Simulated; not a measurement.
**Zr16O31: single-point calculation (part 3 of 3)**

Continued. System: Zr16O31 (defect cell, 47 atoms in the cell). Method: DFT PBE, scalar-relativistic, plane waves, PAW, spin-polarised; cutoff 420 eV, 2×2×2 k-mesh, Gaussian smearing of 0.05 eV, collinear spins. The structure derives from an entry of the Crystallography Open Database.

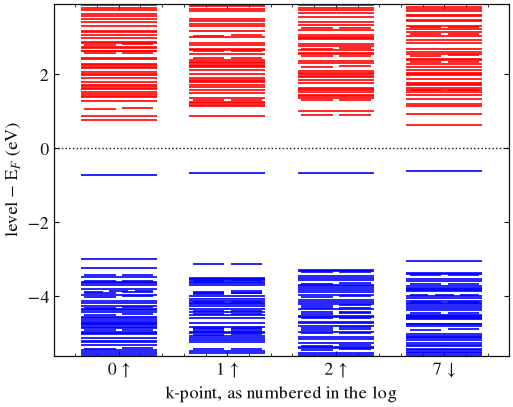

Figure 1. Kohn–Sham levels near the Fermi level (dotted) at the few k-points that the log prints; levels within 0.02 eV of each other stand side by side. Among these points the highest filled and lowest empty levels are 1.25 eV apart, which is the gap on the mesh.

## Key numbers

```tsv
quantity	value
outcome	converged
electrons treated	378
free energy	−84613.4637 eV
Fermi energy	13.326 eV
gap on the k-point mesh	1.24 eV
net moment of the cell	0.00 μB
integrated absolute moment	0.00 μB
largest force (length of the vector)	0.019 eV/Å
wall time	3.3 min (CPU time 13 min)
peak memory	3.7 GiB
```

## Notes

Warnings of the run: starting moments were lost or changed.

Hardware used: 4 threads of Arm Neoverse V1. The host was shared with other jobs. The program was a development build.
